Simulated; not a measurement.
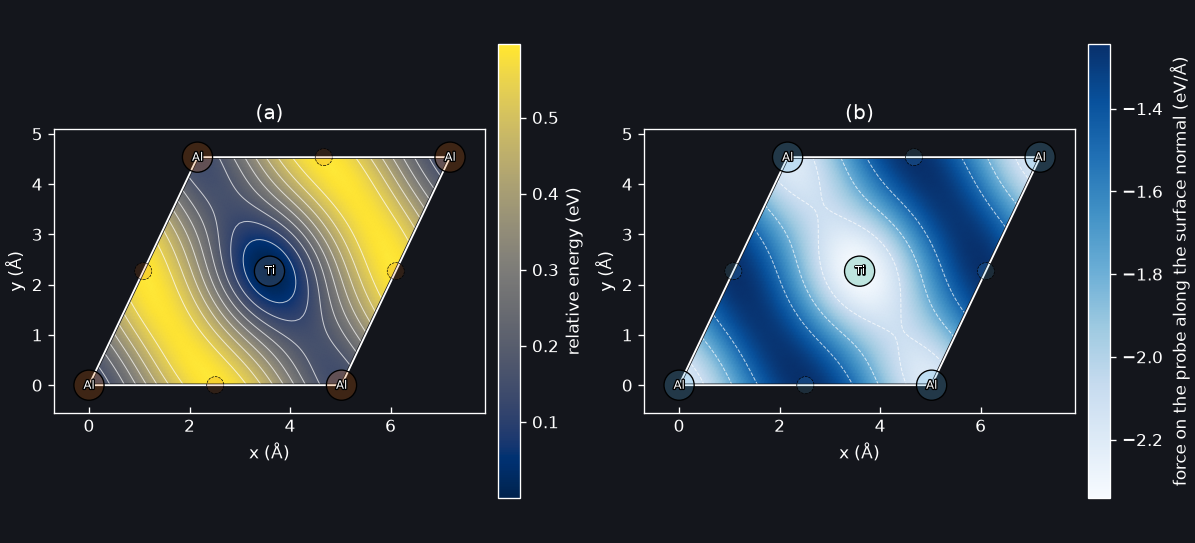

O on a TiAl₃(110) slab cut from the I4/mmm phase, its upper half relaxed before the scan (8 atoms of substrate and one adsorbate in a 1 × 1 cell). O is moved over the surface cell at a fixed height above a rigid substrate; the origin of the map has the adsorbate above Al8; the height is held at 3.00 Å. Places are given modulo a cell vector. The map is drawn in real space over the plane of the surface. The scan uses a 6 × 6 grid; 13 points were computed and 23 follow by symmetry. All energies are given in eV relative to the lowest grid point. The runs have no spin polarisation, so an open-shell adsorbate far from the surface lies too high. With one adsorbate in each 1 × 1 cell, its nearest image is 5.0 Å away, so neighbouring adsorbates interact. At a fixed height the lowest place need not be the adsorption site. Level of theory: DFT PBE+D3(BJ), scalar-relativistic, plane waves, PAW. Settings: cutoff 420 eV, k-mesh 6×6×1, gaussian smearing 0.1 eV, no spin polarisation.

Panel (a) is the energy and panel (b) the computed force on the probe along the surface normal on the same grid.

In the figure: a smooth colour map with a few white contour lines, labelled circles for the atoms of the top layer and small ones for the second layer, the outline of one cell of the plane. Between grid points the surface is interpolated.

How does the force on the probe along the surface normal vary over the map, and what is it at the lowest grid point?

Answer. It runs from −2.34 eV/Å at the top site over a surface Ti atom, (3/6, 3/6) of the cell vectors to −1.24 eV/Å at a fourfold hollow (Al–Al–Ti–Ti) over a second-layer Al atom, (0/6, 3/6) of the cell vectors. At the lowest grid point, the top site over a surface Ti atom, (3/6, 3/6) of the cell vectors, it is −2.34 eV/Å.

PAW datasets: the set soft_1.

Run time: a run of the calculation behind this (9 atoms in its input) took 10 min of wall time on one thread of Arm Neoverse V2. The command was `dft run input.yaml --threads 1 --pin off --max-ram 3072MiB --backend cpu --events-out ev --progress --plain --runs-dir out`. The host was shared, and the program was a development build.
